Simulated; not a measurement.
System: interstitial (added Cu) in Li₂Se.

Starting cell:
```xyz
3
Lattice="0.0000 3.0031 3.0031 3.0031 0.0000 3.0031 3.0031 3.0031 0.0000" Properties=species:S:1:pos:R:3 pbc="T T T"
Li    4.5046    4.5046    4.5046
Li    1.5015    1.5015    1.5015
Se    0.0000    0.0000    0.0000
```

How it was computed, with an electronic-structure code: charge states of a point defect in a periodic supercell, each relaxed, energies over the elements' standard states with the Fermi level at the host's valence band top, point-charge and potential alignment terms added, no band filling term, levels over that top; plane waves with PAW datasets; energies extrapolated to zero smearing. Level: PBE, allowed.

host atoms in supercell 48; wave cutoff 420 eV; k mesh 2×2×2; occupations Gaussian; smearing width 0.01 eV; k shift (0.5, 0.5, 0.5) (mesh steps); start displacement 0 Å; defect kind interstitial; added element Cu; defect place (0.5, 0.5, 0.5) (fraction of the host cell vector); host gap 2.981 eV; static dielectric xx yy zz (8.21, 8.21, 8.21).

What does the calculation give for the formation energy of each charge state against the Fermi level?

The stable charge changes at 2.19 eV (+1/0) above the valence band top. Of the charges run, the lowest is +1 at the valence band top, +1 at mid-gap and 0 at the conduction band bottom, 2.98 eV higher. With the Fermi level at mid-gap the formation energy is 1.9 eV against the elements' standard states.

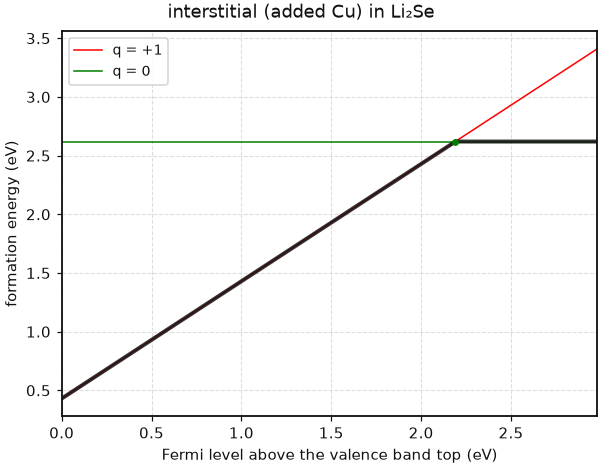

The thick line follows the lowest charge state; the axis spans the host's computed gap.

Keep in mind: a crossing between the sampled k points may be missed; charged cell in a neutralising background; coarse k mesh; small supercell; starting moments lost; symmetry that the supercell leaves at the site kept.

Wall time of the runs: PBE single point (48 atoms), 11 s on 4 threads of Arm Neoverse V1; PBE relaxation (2 runs, 49 atoms), 75 s to 1.7 min each on 4 threads of Arm Neoverse V2. Launch command: `dft run input.yaml --threads 4 --pin off --max-ram 6144MiB --backend cpu --events-out ev --progress --plain --runs-dir out`. Each time covers all that its run computed. The machines were shared, and the program was a development build.
